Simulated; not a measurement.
## Two runs on TiRu

System: TiRu (2 atoms in the cell).
Method of run A: DFT PBEsol, scalar-relativistic, plane waves, PAW, no spin polarisation.

The structure derives from an entry of the Crystallography Open Database. Text and figures count atoms from 1; the logs count them from 0 in places.

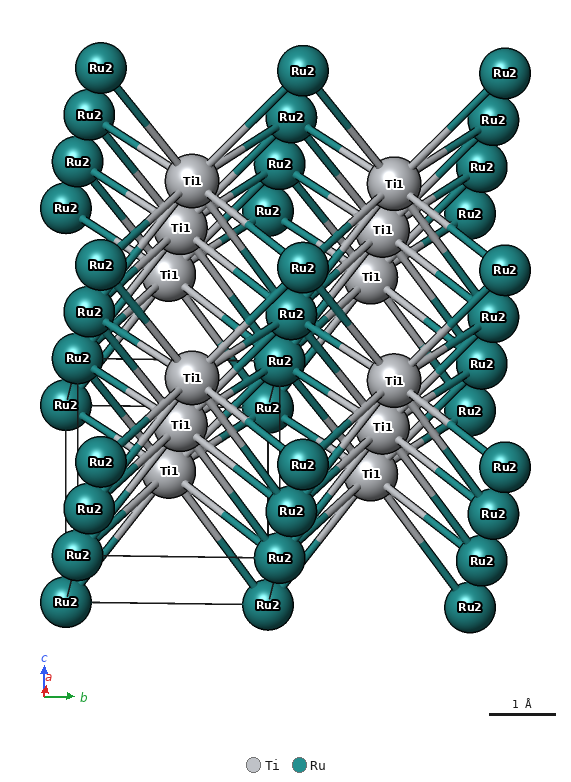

**Figure 1.** The structure as given in the input (ball-and-stick view of the cell of the calculation, repeated 3 × 2 × 2, seen at an oblique angle; atoms are numbered from 1 in the order of the input).

The input, run A:
```yaml
crystal:
  lattice:
    - [3.067, 0.0, 0.0]
    - [0.0, 3.067, 0.0]
    - [0.0, 0.0, 3.067]
  atoms:
    - { symbol: Ti, position: [0.4624356048, 0.4820410825, 0.5604010434] }
    - { symbol: Ru, position: [0.0, 0.0, 0.0] }
basis:
  ecutwfc: 420
kpoints:
  mp_grid: { grid: [12, 12, 12] }
hamiltonian:
  xc: pbesol
scf:
  occupations: { method: gaussian, width: 0.1 }
output:
  forces: true
  stress: true
  eigenvalues: true
```

Hardware: 1 thread of an Arm (aarch64) CPU, shared host.

Output, shortened to warnings, some set-up lines, iterations and results (run A):
```
Basis set: ecut = 420 eV, 587 PW (Γ), exchange–correlation on 48×48×48 points (8 copies of the dense FFT grid, shifted against one another)
Symmetry: 1 space group operations
k-points: 868 of 1728 (time reversal used)
Initial density: superposition of atomic densities (neutral atoms: chi_scale 0, normalization atom), corrected by the library's trained network
[...]
SCF iter   1: F=—  HF=-8291.767433 eV  |F-HF|=—  |Δ(HF+E_count)|=         —  Δρ=1.12e-2  dr2=4.87e-2  ethr=1.77e-3  ⟨swp⟩=4.8  Hψ=63522  notcnv=0
SCF iter   2: F=—  HF=-8291.761441 eV  |F-HF|=—  |Δ(HF+E_count)|=   5.99e-3  Δρ=6.45e-3  dr2=1.95e-2  ethr=1.74e-4  ⟨swp⟩=2.0  Hψ=26187  notcnv=0  defer=5
SCF iter   3: F=—  HF=-8291.758889 eV  |F-HF|=—  |Δ(HF+E_count)|=   2.55e-3  Δρ=1.04e-3  dr2=5.14e-4  ethr=6.95e-5  ⟨swp⟩=2.0  Hψ=17250  notcnv=0  defer=5
SCF iter   4: F=—  HF=-8291.758857 eV  |F-HF|=—  |Δ(HF+E_count)|=   3.22e-5  Δρ=1.59e-4  dr2=5.34e-6  ethr=1.83e-6  ⟨swp⟩=2.0  Hψ=24647  notcnv=0  defer=5
SCF iter   5: F=—  HF=-8291.758854 eV  |F-HF|=—  |Δ(HF+E_count)|=   2.95e-6  Δρ=3.58e-5  dr2=2.91e-7  ethr=1.91e-8  ⟨swp⟩=2.2  Hψ=25680  notcnv=0  defer=5
SCF iter   6: F=-8291.758854 eV  HF=-8291.758854 eV  |F-HF|=6.35e-9  |Δ(HF+E_count)|=   9.60e-8  Δρ=5.40e-6  dr2=8.23e-9  ethr=3.57e-10  ⟨swp⟩=5.0  Hψ=69012  notcnv=0
SCF 1 converged in 6 iterations: F = -8291.758854 eV  dr2 = 8.23e-9
SCF converged after 6 iterations
Free energy (F): -8291.758854 eV
Harris-Foulkes:  -8291.758854 eV  (|F-HF|=6.35e-9)
Internal energy: -8291.756191 eV  (E = F + TS)
E sigma→0 (E₀):  -8291.757523 eV
Entropy (-TS):   -0.002663 eV (-1.331 meV/atom)
Fermi energy:    19.229376 eV
--- Per-component energies (eV) ---
  E_band       = -212.200030
  E_kinetic    = 789.711843
  E_local      = -2096.853276  (includes V_loc(G=0)·N_el)
  E_nonlocal   = 352.980330
  E_hartree    = 748.503724
  E_xc         = -287.723534
  E_vxc        = -362.239616  (∫ρ·V_xc dr)
  E_paw        = -4421.817863  (= ΣΔE_a)
  E_vpaw       = -392.808531  (= ΣTr[D̂ρ^β])
  E_aug_tail   = -0.000074  (compensation charges beyond the density's cutoff)
  E_ewald      = -3376.950022
  E_core_change = 0.392680  (= ΣΔE_core)
  E_smearing   = -0.002663  (= −TS)
  E_closure    = 0.000000  (closes the sum)
  Σ components = -8291.758854   (vs F -8291.758854, Δ=0.00e0)
--- Forces (eV/Å), atoms counted from 1 ---
  atom   1  Ti     0.68550688     0.33102243    -1.10025487
  atom   2  Ru    -0.68552134    -0.33103197     1.10016702
  max |Σ_I F_I| component: 8.78e-5 eV/Å
--- Stress (GPa, compression-positive) ---
       -1.036445       0.373994      -0.942945
        0.373994      -0.774476      -0.499032
       -0.942947      -0.499033      -1.581706
  P = ⅓ Tr σ = -1.1309 GPa (-11.309 kbar)
```

For run B the input was changed thus:
```diff
-    - { symbol: Ti, position: [0.4624356048, 0.4820410825, 0.5604010434] }
+    - { symbol: Ti, position: [0.5, 0.5, 0.5] }
-  mp_grid: { grid: [12, 12, 12] }
+  mp_grid: { grid: [6, 6, 6] }
```

How does run B compare with run A?

With the same functional and potentials, run B lies 56.7 meV per atom lower (other lines of the input change too). The pressure goes from −1.13 to −4.61 GPa. The largest force goes from 1.338 to 0.000 eV/Å. The number of SCF iterations is the same. The irreducible k-points go from 868 to 20.

Output, shortened to warnings, some set-up lines, iterations and results (run B):
```
Basis set: ecut = 420 eV, 587 PW (Γ), exchange–correlation on 48×48×48 points (8 copies of the dense FFT grid, shifted against one another)
Symmetry: 48 space group operations
k-points: 20 of 216
Initial density: superposition of atomic densities (neutral atoms: chi_scale 0, normalization atom), corrected by the library's trained network
[...]
SCF iter   1: F=—  HF=-8291.883111 eV  |F-HF|=—  |Δ(HF+E_count)|=         —  Δρ=1.34e-2  dr2=7.69e-2  ethr=1.77e-3  ⟨swp⟩=4.8  Hψ=1475  notcnv=0
SCF iter   2: F=—  HF=-8291.872890 eV  |F-HF|=—  |Δ(HF+E_count)|=   1.02e-2  Δρ=3.48e-3  dr2=4.47e-3  ethr=2.74e-4  ⟨swp⟩=2.0  Hψ=604  notcnv=0  defer=1
SCF iter   3: F=—  HF=-8291.872308 eV  |F-HF|=—  |Δ(HF+E_count)|=   5.82e-4  Δρ=1.39e-3  dr2=7.40e-4  ethr=1.60e-5  ⟨swp⟩=2.0  Hψ=561  notcnv=0  defer=1
SCF iter   4: F=—  HF=-8291.872240 eV  |F-HF|=—  |Δ(HF+E_count)|=   6.84e-5  Δρ=1.36e-4  dr2=1.77e-6  ethr=2.64e-6  ⟨swp⟩=1.9  Hψ=410  notcnv=0  defer=1
SCF iter   5: F=—  HF=-8291.872247 eV  |F-HF|=—  |Δ(HF+E_count)|=   7.55e-6  Δρ=2.24e-5  dr2=8.49e-8  ethr=6.31e-9  ⟨swp⟩=2.0  Hψ=617  notcnv=0  defer=1
SCF iter   6: F=-8291.872247 eV  HF=-8291.872247 eV  |F-HF|=6.08e-10  |Δ(HF+E_count)|=   2.13e-8  Δρ=4.99e-6  dr2=1.80e-9  ethr=3.03e-10  ⟨swp⟩=2.1  Hψ=1160  notcnv=0
SCF 1 converged in 6 iterations: F = -8291.872247 eV  dr2 = 1.80e-9
SCF converged after 6 iterations
Free energy (F): -8291.872247 eV
Harris-Foulkes:  -8291.872247 eV  (|F-HF|=6.08e-10)
Internal energy: -8291.866578 eV  (E = F + TS)
E sigma→0 (E₀):  -8291.869413 eV
Entropy (-TS):   -0.005669 eV (-2.834 meV/atom)
Fermi energy:    19.324998 eV
--- Per-component energies (eV) ---
  E_band       = -212.274691
  E_kinetic    = 788.424742
  E_local      = -2075.158099  (includes V_loc(G=0)·N_el)
  E_nonlocal   = 352.491644
  E_hartree    = 738.083733
  E_xc         = -287.478212
  E_vxc        = -361.911874  (∫ρ·V_xc dr)
  E_paw        = -4421.484576  (= ΣΔE_a)
  E_vpaw       = -392.289025  (= ΣTr[D̂ρ^β])
  E_aug_tail   = -0.000066  (compensation charges beyond the density's cutoff)
  E_ewald      = -3387.138424
  E_core_change = 0.392680  (= ΣΔE_core)
  E_smearing   = -0.005669  (= −TS)
  E_closure    = 0.000000  (closes the sum)
  Σ components = -8291.872247   (vs F -8291.872247, Δ=0.00e0)
--- Forces (eV/Å), atoms counted from 1 ---
  atom   1  Ti     0.00000000     0.00000000     0.00000000
  atom   2  Ru    -0.00000000    -0.00000000    -0.00000000
  max |Σ_I F_I| component: 7.89e-30 eV/Å
--- Stress (GPa, compression-positive) ---
       -4.610567      -0.000000       0.000000
       -0.000000      -4.610567       0.000000
       -0.000000       0.000000      -4.610567
  P = ⅓ Tr σ = -4.6106 GPa (-46.106 kbar)
```

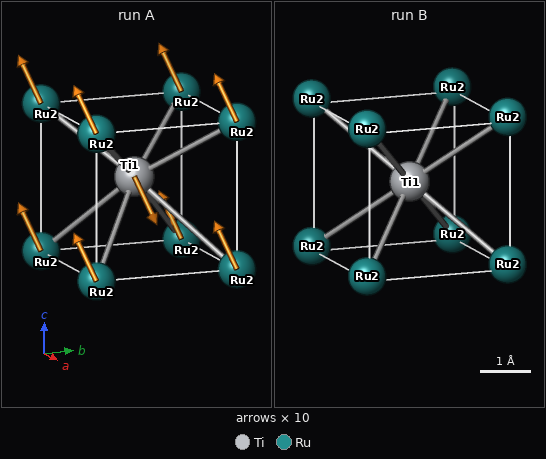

**Figure 2.** The two input geometries at one scale (ball-and-stick view of the cell of the calculation, seen slightly off an axis). The orange arrows on the first give the shifts of the atoms relative to the cell, magnified 10 times. The largest moves, 0.11 Å, are those of Ti1 and Ru2. By element the largest moves are Ti 0.11 Å, Ru 0.11 Å. The cell stays as it was. Among the contacts that change: Ti1–Ru2 2.863 → 2.656 Å.

The two runs side by side:

```tsv
quantity	run A	run B
outcome	converged	converged
free energy per atom (eV)	−4145.8794	−4145.9361
energy per atom, smearing taken to zero (eV)	−4145.8788	−4145.9347
gap on the mesh (eV)	0.00	0.00
pressure (GPa)	−1.13	−4.61
largest force (eV/Å)	1.338	0.000
SCF iterations	6	6
irreducible k-points	868	20
plane waves at Γ	587	587
wall time (shared host)	38 s	1 s
```

Hardware for the timed runs behind this: 1 to 2 threads of AMD EPYC 9R45 (Zen 5), where recorded. Some machines were shared with other jobs. The program was a development build.
